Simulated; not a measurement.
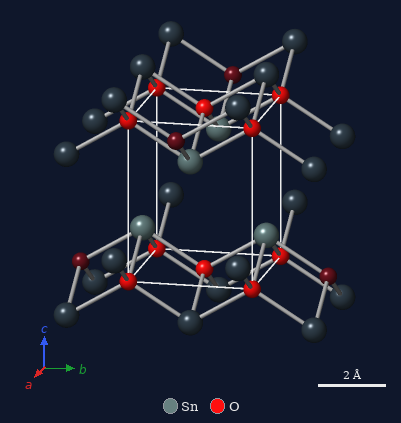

Ball-and-stick drawing of the structure, looking slightly off an axis. The conventional unit cell is drawn as a box. Atoms just outside the outline that bond to atoms inside are added, in fainter colours.

SnO, space group P4/nmm (No. 129), a = 3.793 Å, b = 3.793 Å, c = 4.983 Å, α = 90.00°, β = 90.00°, γ = 90.00°. The structure was taken from a structure based on an entry of the Crystallography Open Database. The cell was then strained or its atoms displaced on purpose. It was the input of a calculation with the program.

This one geometry was computed with an electronic-structure code (DFT, plane waves, PAW) at three levels of theory: PBE, HSE06 and r2SCAN.

Which level gives the highest pressure at this volume, and what does that say about its equilibrium volume?

Highest: PBE (4.4 GPa), which points to the largest equilibrium volume. Lowest, with the smallest volume: HSE06 (0.0 GPa) and r2SCAN (0.4 GPa). Levels within 0.5 GPa of each other can't be told apart.

How does the band gap change with the level of theory?

PBE: a gap of 0.20 eV, indirect; r2SCAN: a gap of 0.35 eV, indirect; HSE06: a gap of 0.59 eV, indirect.

Collect the results in a table.

| level | cutoff (eV) | k-mesh of the run's cell | gap (eV) | pressure (GPa) |
| --- | --- | --- | --- | --- |
| PBE | 420 | 6×6×6 | 0.20 | 4.4 |
| HSE06 | 420 | 4×4×4 | 0.59 | 0.0 |
| r2SCAN | 500 | 6×6×6 | 0.35 | 0.4 |

Gaps are taken on the k-mesh, the band path or extra points of each run.

Wall-clock times with 4 atoms in the input: PBE single point, 1.5 s; r2SCAN single point, 3.8 s; HSE06 single point, 34 s. They ran on 4 threads of Arm Neoverse V1. Launch command: `dft run input.yaml --threads 4 --pin off --max-ram 5529MiB --backend cpu --events-out ev --progress --plain --runs-dir out`. Each time covers all that its run computed. The hosts were shared, so the times are rough. The program was a development build.
